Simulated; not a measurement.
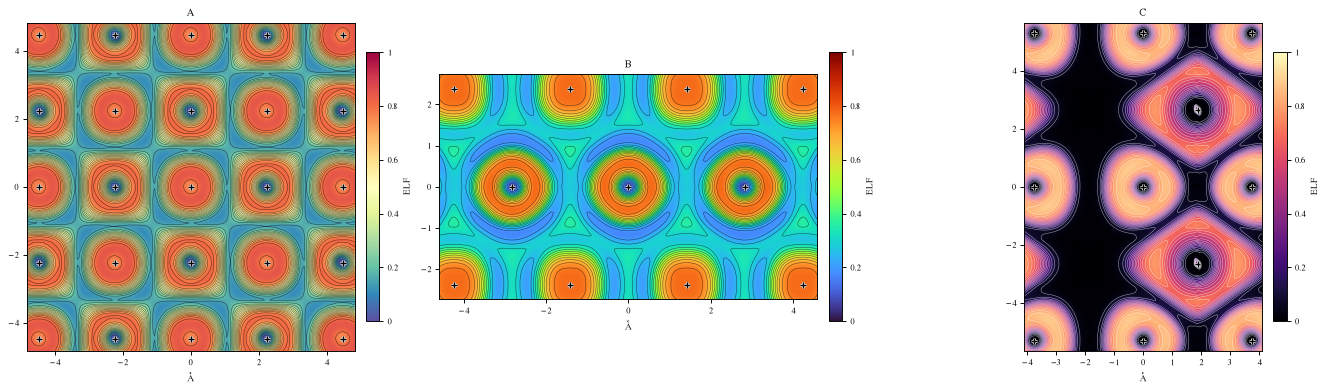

The electron localisation function of 3 systems, each on a plane through atoms (crosses mark nuclei in the plane).

Method: DFT, PBEsol, PAW with the program's default frozen-core files, scalar-relativistic; relaxation of cell and atoms.

System 1: HfN, the (100) plane of the conventional cell. Space group Fm-3m; computed pressure about 5 GPa in this cell; computed without spin polarisation.

```xyz
8
Lattice="4.4765 0.0000 0.0000 0.0000 4.4765 0.0000 0.0000 0.0000 4.4765" Properties=species:S:1:pos:R:3 pbc="T T T"
Hf    0.0000    0.0000    0.0000
Hf    2.2382    2.2382    0.0000
Hf    2.2382    0.0000    2.2382
Hf    0.0000    2.2382    2.2382
N     2.2382    0.0000    0.0000
N     0.0000    2.2382    0.0000
N     0.0000    0.0000    2.2382
N     2.2382    2.2382    2.2382
```

System 2: NbRh, the (101̄) plane of the conventional cell. Space group P4/mmm; computed without spin polarisation.

System 3: Rb$_{2}$Te, the (110) plane of the conventional cell. Space group Fm-3m; a cell that goes back to a database of computed crystals (as listed there, or changed since), not necessarily the ambient phase; computed pressure about 10 GPa in this cell.

```
CELL_PARAMETERS angstrom
7.49545 0.00000 0.00000
0.00000 7.49545 0.00000
0.00000 0.00000 7.49545
ATOMIC_POSITIONS crystal
Rb 0.75000 0.25000 0.75000
Rb 0.25000 0.25000 0.25000
Rb 0.25000 0.75000 0.75000
Rb 0.75000 0.75000 0.25000
Rb 0.25000 0.25000 0.75000
Rb 0.75000 0.25000 0.25000
Rb 0.75000 0.75000 0.75000
Rb 0.25000 0.75000 0.25000
Te 0.50000 0.00000 0.50000
Te 0.00000 0.00000 0.00000
Te 0.00000 0.50000 0.50000
Te 0.50000 0.50000 0.00000
```

### Which map belongs to which system?

Panel A is system 1, HfN: the plane holds Hf and N. Hf–N (2.24 Å): the ELF peaks at about 0.80 in the valence shell of N, 0.6 Å from its nucleus, and drops to about 0.15 between the two atoms (no localised pair shows between them). Panel B is system 2, NbRh: the plane holds Nb and Rh. Nb–Rh (2.77 Å): the ELF is about 0.25 at the midpoint: no localised pair shows between them. Panel C is system 3, Rb$_{2}$Te: the plane holds Rb and Te. Rb–Te (3.25 Å): the ELF peaks at about 0.70 in the valence shell of Te, 1.3 Å from its nucleus, and drops to about 0.10 between the two atoms; no shared electron pair shows on this line.

Timing: 3 timed runs behind this (PBEsol relaxation; inputs of 2 to 3 atoms) took 11 to 34 s of wall time each, on one thread of Intel Xeon 6975P-C (Granite Rapids) or Intel Xeon Platinum 8488C (Sapphire Rapids). Launch command of the longest: `dft run input.yaml --threads 1 --pin off --max-ram 2048MiB --backend cpu --events-out ev --progress --plain --runs-dir out`. The hosts were shared, so the times are rough. The program was a development build.
